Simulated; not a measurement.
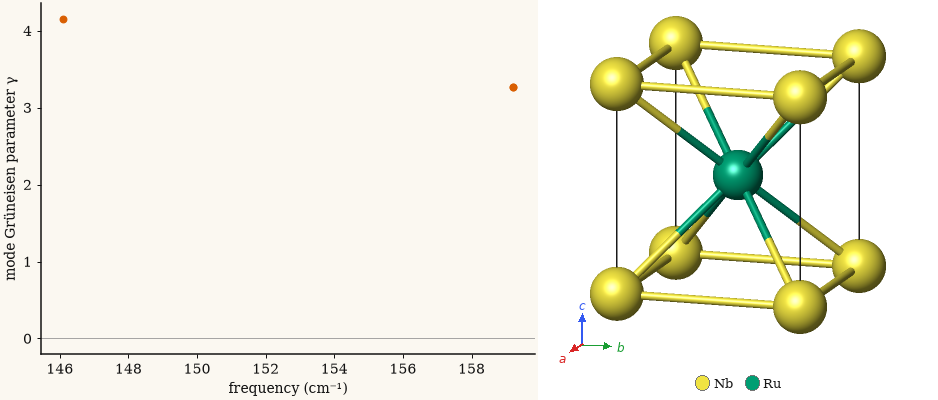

Plotted: mode Grüneisen parameters against frequency for NbRu, space group P4/mmm (No. 123). The cell is drawn beside the plot.

Starting cell:
```
CELL_PARAMETERS angstrom
3.00726 0.00000 0.00000
0.00000 3.00726 0.00000
0.00000 0.00000 3.36255
ATOMIC_POSITIONS crystal
Nb 0.00000 0.00000 0.00000
Ru 0.50000 0.50000 0.50000
```

Method: mode Grüneisen parameters, minus d ln(frequency) over d ln(volume), from cells at 0.98 and 1.02 times the rest volume with shape and atoms relaxed, modes matched by rank; plane waves with PAW datasets, Γ-centred k mesh. Level: LDA, no spin polarisation.

- wave cutoff: 420 eV
- k mesh: 14×14×12
- occupations: Fermi–Dirac
- smearing width: 0.15 eV
- phonon method: linear response
- q mesh: 1×1×1

Q: What range do the mode Grüneisen parameters cover, and does any mode soften under pressure?

A: They run from 3.27 to 4.15; none is negative, so every mode shown stiffens under compression.

Note: metal sensitive to the k mesh.

Wall times: LDA fixed-volume relaxation (2 runs, 2 atoms), 24 to 36 s each; LDA cell relaxation (2 atoms), 36 s; LDA phonon run (3 runs), 96 s to 1.9 min each. They ran on one thread of Arm Neoverse V1 or Arm Neoverse V2. Each time covers all that its run computed. The hosts were shared with other jobs. The program was a development build.
